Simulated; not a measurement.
```
Al Cu
1.0
     5.15514    0.00000    0.00000
    -2.57757    4.46448    0.00000
     0.00000    0.00000    4.18873
Al Cu
2 6
Cartesian
  2.5776 1.4881 1.0472
  0.0000 2.9763 3.1415
  1.2795 0.7387 3.1415
  3.8757 0.7387 3.1415
  2.5776 2.9871 3.1415
  1.2981 3.7258 1.0472
  -1.2981 3.7258 1.0472
  0.0000 1.4774 1.0472
```

Space group P6₃/mmc; a structure from a database of computed crystals, not necessarily the ambient phase; computed without spin polarisation.

Method: DFT r2SCAN, scalar-relativistic, plane waves, PAW.

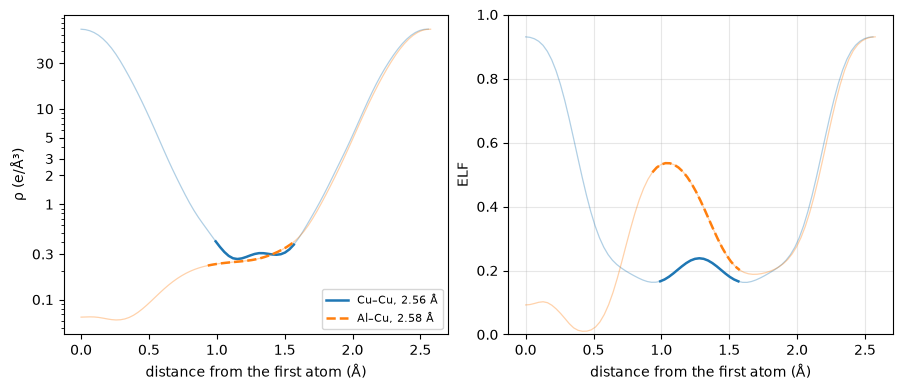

AlCu₃. Valence electron density and electron localisation function along straight lines between neighbouring atoms. Thin, pale parts lie inside the atomic spheres.

In a PAW calculation such maps are meaningful between the atoms, not at the nuclei.

Q: Compare the contacts.

A: Cu–Cu (2.56 Å): ρ at the midpoint is about 0.3 e/Å³; the ELF is about 0.25 at the midpoint; no shared electron pair shows on this line.
Al–Cu (2.58 Å): ρ at the midpoint is about 0.26 e/Å³; the ELF is about 0.40 at the midpoint.

Run time: a run of the r2SCAN cell relaxation behind this (8 atoms in its input) took 2 min of wall time on 2 threads of virtual AMD Turin (Zen 5), with a peak memory of 1 GiB. The host was shared, and the program was a development build.
